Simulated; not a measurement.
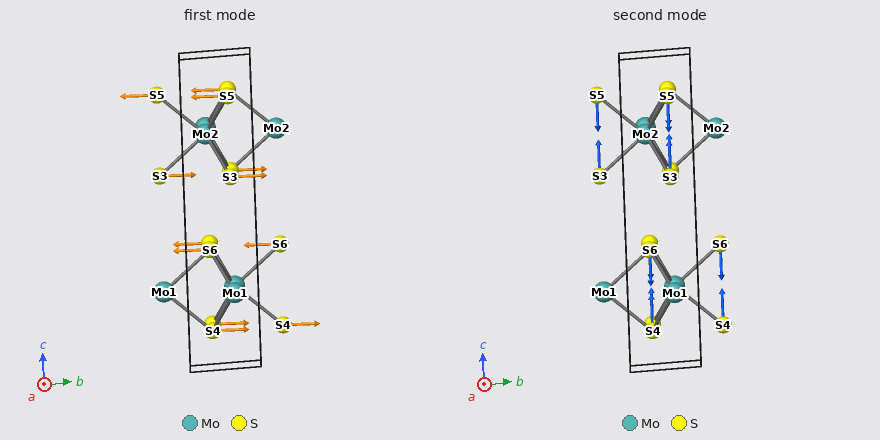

The system is MoS2 (P6_3/mmc, No. 194; 6 atoms in the cell); the picture shows the reference structure; its two panels give the patterns of the first and the second mode as arrows. The energy is mapped over two normal modes frozen in (zone-centre modes of the 6-atom cell of this scan). First axis: amplitude of mode 10 (284 cm⁻¹), largest displacement. Second axis: amplitude of mode 16 (411 cm⁻¹), largest displacement. Nothing is relaxed (the cell and all other modes fixed). The grid has 7 × 7 points; 28 points were computed and 21 follow by symmetry. Points are written as (first, second). Energies: meV per cell, counted from the lowest grid point. The calculation used an electronic-structure code, DFT PBE+D3(BJ), scalar-relativistic, plane waves, PAW. Settings: cutoff 420 eV, k-mesh 12×12×4 in the order of the run's cell vectors, gaussian smearing 0.05 eV, no spin polarisation.

Its coordinates:

```xyz
6
Lattice="3.1494 0.0000 0.0000 -1.5747 2.7274 0.0000 0.0000 0.0000 12.0918" Properties=species:S:1:pos:R:3 pbc="T T T"
Mo    0.0000    1.8183    3.0229
Mo    1.5747    0.9091    9.0688
S     0.0000    1.8183    7.5029
S     1.5747    0.9091    1.4570
S     0.0000    1.8183   10.6347
S     1.5747    0.9091    4.5889
```

The input of one point:

```yaml
crystal:
  lattice:
    - [3.1493579417, 0.0, 0.0]
    - [-1.5746789709, 2.7274239831, 0.0]
    - [0.0, 0.0, 12.0917670417]
  atoms:
    - { symbol: Mo, position: [0.3333333333, 0.6666666667, 0.25] }
    - { symbol: Mo, position: [0.6666666667, 0.3333333333, 0.75] }
    - { symbol: S, position: [0.3333333333, 0.6666666667, 0.6204968003] }
    - { symbol: S, position: [0.6666666667, 0.3333333333, 0.1204968003] }
    - { symbol: S, position: [0.3333333333, 0.6666666667, 0.8795031997] }
    - { symbol: S, position: [0.6666666667, 0.3333333333, 0.3795031997] }
basis:
  ecutwfc: 420
kpoints:
  mp_grid: { grid: [12, 12, 4] }
hamiltonian:
  xc: pbe
  pseudopotentials: { kind: paw, paw: { folder: soft_1 } }
  dispersion: d3bj
scf:
  occupations: { method: gaussian, width: 0.05 }
output:
  forces: true
  stress: true
  eigenvalues: true
  write_density: true
  write_potential: true
  elf: true
  volumetric_format: npy
```

Range: amplitude of mode 10 (284 cm⁻¹), largest displacement from −0.109 to 0.109 Å; amplitude of mode 16 (411 cm⁻¹), largest displacement from −0.06 to 0.06 Å.

Question: What landscape does the calculation give?

Answer: The lowest grid point is at (0.000 Å, 0.00 Å). No other kind of well shows on this grid. The highest grid point, (−0.109 Å, 0.06 Å), lies 411 meV above the lowest. The gap on the k-mesh is 0.8 eV at the lowest point and runs from 0.7 to 0.8 eV over the map.

| second ↓, first → | −0.109 | −0.073 | −0.036 | 0.000 | 0.036 | 0.073 | 0.109 |
| --- | --- | --- | --- | --- | --- | --- | --- |
| 0.06 | 411 | 266 | 179 | 150 | 179 | 266 | 411 |
| 0.04 | 315 | 176 | 93 | 65 | 93 | 176 | 315 |
| 0.02 | 254 | 122 | 42 | 16 | 42 | 122 | 254 |
| 0.00 | 226 | 101 | 25 | 0 | 25 | 101 | 226 |
| −0.02 | 231 | 112 | 40 | 16 | 40 | 112 | 231 |
| −0.04 | 267 | 153 | 85 | 62 | 85 | 153 | 267 |
| −0.06 | 332 | 223 | 158 | 136 | 158 | 223 | 332 |

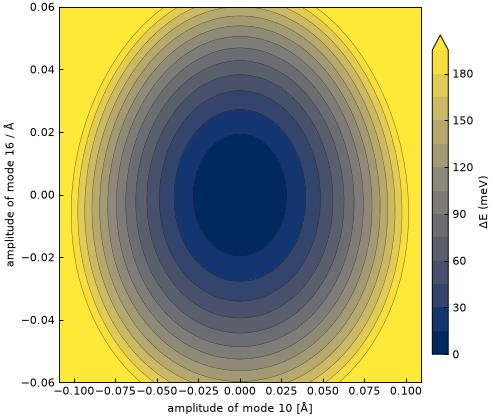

In the figure: filled contours, one colour for all values above the top of the scale. Between grid points the surface is interpolated.

Time for the 28 points that were run: 13 min on 2 threads of Arm Neoverse N1, with other jobs on the host.
